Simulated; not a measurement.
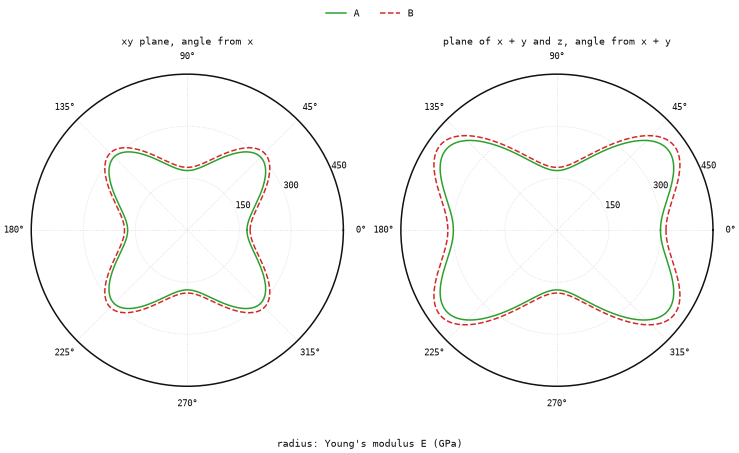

The figure compares two calculations of the directional Young's modulus. The first is for Al₃GaN₄, space group P-43m (No. 215).

Structure:
```xyz
8
Lattice="4.3702 0.0000 0.0000 0.0000 4.3702 0.0000 0.0000 0.0000 4.3702" Properties=species:S:1:pos:R:3 pbc="T T T"
Al    2.1851    2.1851    0.0000
Al    2.1851    0.0000    2.1851
Al    0.0000    2.1851    2.1851
Ga    0.0000    0.0000    0.0000
N     3.2554    3.2554    1.1149
N     3.2554    1.1149    3.2554
N     1.1149    3.2554    3.2554
N     1.1149    1.1149    1.1149
```

Calculation: elastic stress-strain coefficients at zero temperature from small strains of the given cell, Voigt order xx yy zz yz xz xy, Cartesian axes of the cell vectors; plane waves with PAW datasets, Γ-centred k mesh. Level: LDA, no spin polarisation.

wave cutoff 420 eV; k mesh 6×6×6; occupations fixed; ions relaxed; strain amplitude 0.002.

In the second, the level changes from LDA to PBEsol, and the cell is that level's own (10.70 against 10.43 Å³/atom).

> Which of A and B is the second calculation, and what did the change do?

A. The bulk modulus falls from 208.5 to 197.1 GPa (−5.5 %), the shear modulus falls from 120.5 to 114.6 GPa (−4.9 %), the least Young's modulus over all directions falls from 181.3 to 172.1 GPa (−5.1 %) and the largest falls from 417.0 to 395.9 GPa (−5.1 %).

Wall times with 8 atoms in the input: LDA elastic-constant run, 2 min; PBEsol elastic-constant run, 2.2 min. They ran on 2 threads of Intel Xeon at 2.7 GHz. Launch command: `dft run input.yaml --threads 2 --pin off --max-ram 7168MiB --backend cpu --events-out ev --progress --plain --runs-dir out`. The times give a sense of scale, and aren't a controlled comparison. The hosts were shared with other jobs. The program was a development build.
